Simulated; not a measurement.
YTl

```cif
data_structure
_symmetry_space_group_name_H-M 'P 1'
_symmetry_Int_Tables_number 1
_cell_length_a 3.8026
_cell_length_b 3.8026
_cell_length_c 3.8026
_cell_angle_alpha 90.000
_cell_angle_beta 90.000
_cell_angle_gamma 90.000
_cell_volume 54.98
loop_
_atom_site_label
_atom_site_type_symbol
_atom_site_fract_x
_atom_site_fract_y
_atom_site_fract_z
_atom_site_occupancy
Y1 Y 0.50000 0.50000 0.50000 1
Tl1 Tl 0.00000 0.00000 0.00000 1
```

Space group Pm-3m.

Method: DFT PBE, spin-orbit coupling, plane waves, PAW.

**What will maps of the valence pseudo-density and electron localisation function show?**

Y–Tl (3.29 Å): the density is about 0.14 e/Å³ at the midpoint; the ELF is about 0.25 at the midpoint and 0.10 at its lowest between the atoms; no shared electron pair shows on this line.

**Does the calculation make it a metal, or give it a gap?**

It has no gap at the Fermi level in this calculation.

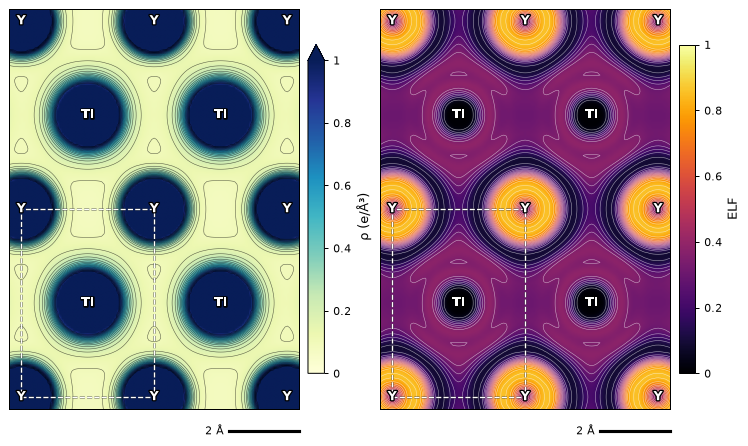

Computed valence pseudo-density and electron localisation function on the (011) plane of the conventional cell, in this order. 

Core electrons are frozen (PAW), and the valence fields are smoothed inside the atomic spheres.

The PBE single point with spin-orbit coupling behind this (2 atoms in its input) needed 45 s (wall time) on one thread of Arm Neoverse V1, with a peak memory of 0.54 GiB. Launch command: `dft run input.yaml --threads 1 --pin off --max-ram 2560MiB --backend cpu --events-out ev --progress --plain --runs-dir out`. The host was shared with other jobs. The program was a development build.
